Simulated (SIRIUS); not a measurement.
# BAs: 7 runs along one coordinate

System: BAs (F-43m, 2 atoms in the cell).
Method: Kohn-Sham DFT of a periodic cell, PBEsol, dojo-sr-pbesol-0.4.1-standard, no spin polarisation (SIRIUS 7.10.0).

The 7 runs differ only in the geometry, by an even scaling of the cell at fixed fractional positions. The structure derives from an entry of the Crystallography Open Database.

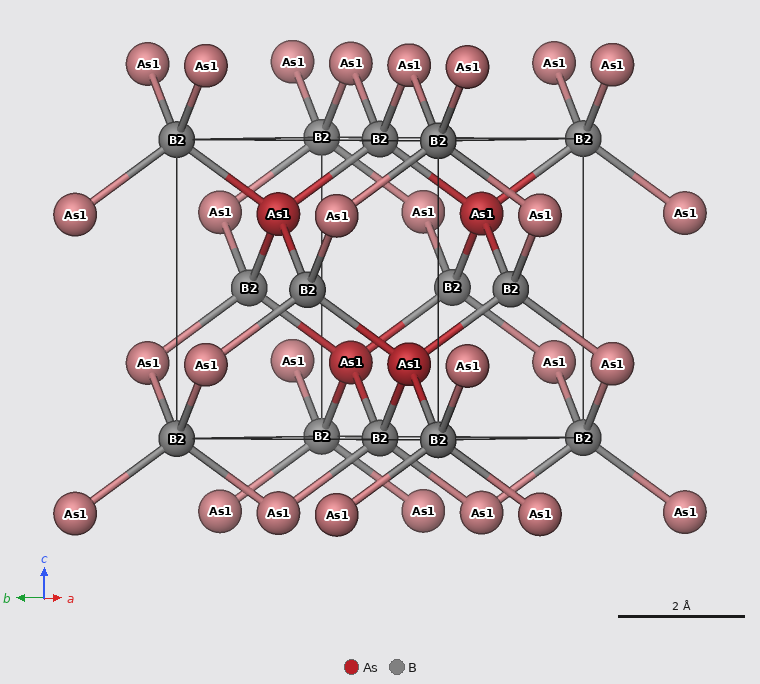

Figure 1. The structure of run 4 (ball-and-stick view of the cell 4 times as large as that of the calculation, set on its symmetry axes, seen at an oblique angle; neighbours outside the cell are drawn fainter; atoms are numbered from 1 in the order of the input). An atom can appear more than once, as a periodic image.

**Input of run 4**
```
{
  "control": {
    "processing_unit": "cpu",
    "verbosity": 2,
    "num_bands_to_print": 16,
    "print_forces": true,
    "print_stress": true
  },
  "parameters": {
    "electronic_structure_method": "pseudopotential",
    "xc_functionals": ["XC_GGA_X_PBE_SOL", "XC_GGA_C_PBE_SOL"],
    "gk_cutoff": 9.2,
    "pw_cutoff": 18.4,
    "ngridk": [10, 10, 10],
    "shiftk": [0, 0, 0],
    "smearing": "fermi_dirac",
    "smearing_width": 0.0018374661,
    "num_bands": 16,
    "num_mag_dims": 0,
    "num_dft_iter": 100,
    "energy_tol": 1e-08,
    "density_tol": 1e-06
  },
  "iterative_solver": {
    "type": "davidson",
    "min_tolerance": 1e-09,
    "tolerance_scale": [0.1, 0.25]
  },
  "mixer": {
    "type": "anderson",
    "beta": 0.7,
    "max_history": 8
  },
  "settings": {
    "tol_ne": 1e-10,
    "pseudo_grid_cutoff": 6.5
  },
  "unit_cell": {
    "lattice_vectors": [
      [0.0, 4.513610848669, 4.513610848669],
      [4.513610848669, 0.0, 4.513610848669],
      [4.513610848669, 4.513610848669, 0.0]
    ],
    "atom_coordinate_units": "lattice",
    "atom_types": ["As", "B"],
    "atom_files": {
      "As": "As.json",
      "B": "B.json"
    },
    "atoms": {
      "As": [
        [0.75, 0.75, 0.75]
      ],
      "B": [
        [0.0, 0.0, 0.0]
      ]
    }
  }
}
```

Command:
```bash
upf_to_json As.upf
upf_to_json B.upf
OMP_NUM_THREADS=1 sirius.scf --input=sirius.json --output=out.json --task=0
```

Lattice vectors (Å) and fractional positions of run 4:
```
   0.000000    2.388500    2.388500
   2.388500    0.000000    2.388500
   2.388500    2.388500    0.000000
As  0.750000  0.750000  0.750000
B   0.000000  0.000000  0.000000
```

Run 6 differs from it as follows:
```diff
-      [0.0, 4.513610848669, 4.513610848669],
-      [4.513610848669, 0.0, 4.513610848669],
-      [4.513610848669, 4.513610848669, 0.0]
+      [0.0, 4.573007276467, 4.573007276467],
+      [4.573007276467, 0.0, 4.573007276467],
+      [4.573007276467, 4.573007276467, 0.0]
```

**Results, with one run withheld**

| run | volume per atom (Å³) | free energy per atom, from the lowest run given (meV) | pressure (GPa) | gap on the mesh (eV) |
| --- | --- | --- | --- | --- |
| 1 | 12.809 | 19.75 | 8.93 | 1.03 |
| 2 | 13.081 | 7.62 | 5.38 | 1.05 |
| 3 | 13.354 | 1.22 | 2.18 | 1.08 |
| 4 | 13.626 | 0.00 | −0.71 | 1.10 |
| 5 | 13.899 | 3.46 | −3.32 | 1.11 |
| 6 | 14.171 | ? | ? | ? |
| 7 | 14.444 | 22.63 | −7.81 | 1.15 |

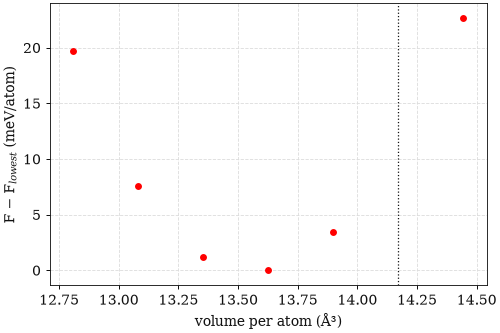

Figure 2. Free energy per atom of the runs given; the dotted line marks run 6.

Fit the runs given and predict run 6.

A cubic polynomial in V^(−2/3) (the Birch–Murnaghan form), fitted to the 6 runs given, misses them by at most 0.01 meV per atom. With x = V^(−2/3) − 0.17622 Å⁻², it reads F = −0.10281 + 291.98 x + 4.3162e+05 x² + 1.4078e+05 x³ (meV per atom). At run 6 it gives 11.12 meV per atom, and the run itself gives 11.14. The slope of the fit gives a pressure −dF/dV of −5.67 GPa there, and the run prints −5.68 GPa. The fit has its minimum at 13.557 Å³ per atom, where V d²F/dV² gives 140 GPa: the bulk modulus at this level, since symmetry fixes the shape and the positions. The gap on the mesh goes, without turning, from 1.03 eV in run 1 to 1.15 eV in run 7; run 6 has 1.13 eV. These are gaps of this functional on this mesh, which can miss the band edges; they aren't the measured gap.

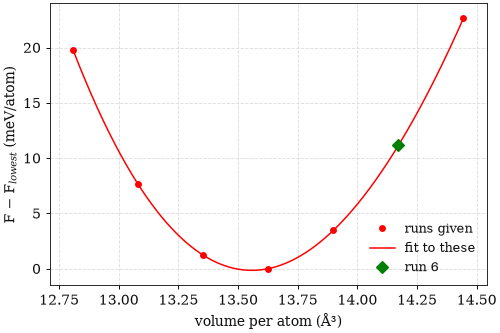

Figure 3. The fit and the withheld run.

**Some lines of the output (run 6)**
```
[...]
[find] band gap (eV)                  :       1.13254397
[find] Efermi                         :       0.41094900
[find] Total energy                   :    -108.87173659 (Ha),    -217.74347318 (Ry)
[find] Free energy (E-TS)             :    -108.87173659 (Ha),    -217.74347319 (Ry)
[find] band gap (eV)                  :       1.13251900
[find] Efermi                         :       0.41095021
[find] Total energy                   :    -108.87173660 (Ha),    -217.74347320 (Ry)
[find] Free energy (E-TS)             :    -108.87173660 (Ha),    -217.74347321 (Ry)
[find] band gap (eV)                  :       1.13251411
[find] Efermi                         :       0.41094994
[find] Free energy (E-TS)             :    -108.87173661 (Ha),    -217.74347321 (Ry)
[find] band gap (eV)                  :       1.13251199
[find] band gap (eV)                  :       1.13251113
[find] Efermi                         :       0.41094989
```

Run times: 7 timed runs behind this (PBEsol single point; inputs of 2 atoms) took 37 to 51 s of wall time each (median 37 s), on one thread of Arm Neoverse V1. The hosts were shared with other jobs.
